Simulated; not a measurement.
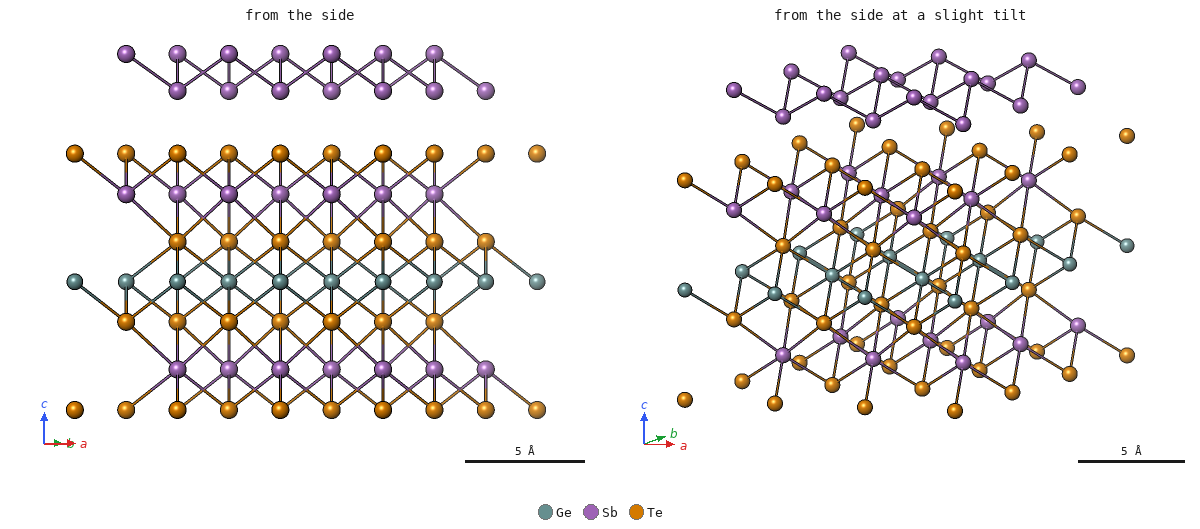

A ball-and-stick picture of a periodic slab, seen from the side and from the side at a slight tilt. The surface normal points up in side views; the vacuum is left out. 3×3 cells are drawn in the plane, with atoms at the edges repeated.

The cell holds 1 Ge, 4 Sb, 4 Te.

Which species face the vacuum on either side?

The top face ends in Sb, the bottom face in Te. The faces differ, so the slab can carry a dipole.

What is the thickness of the slab?

About 15 Å from the lowest to the highest atom.

What layers make up the slab, from top to bottom?

Nine planes: Sb / Sb / Te / Sb / Te / Ge / Te / Sb / Te.

Its origin is a structure listed in the Materials Project. The crystal was then opened or pressed together across a cut. It was run through an electronic-structure code as a DFT input.

The PBE single point behind this (9 atoms in its input) needed 15 s of wall time on 2 threads of AMD EPYC 9R45 (Zen 5), with a peak memory of 1.1 GiB. The host was shared, so the time is rough. The program was a development build.
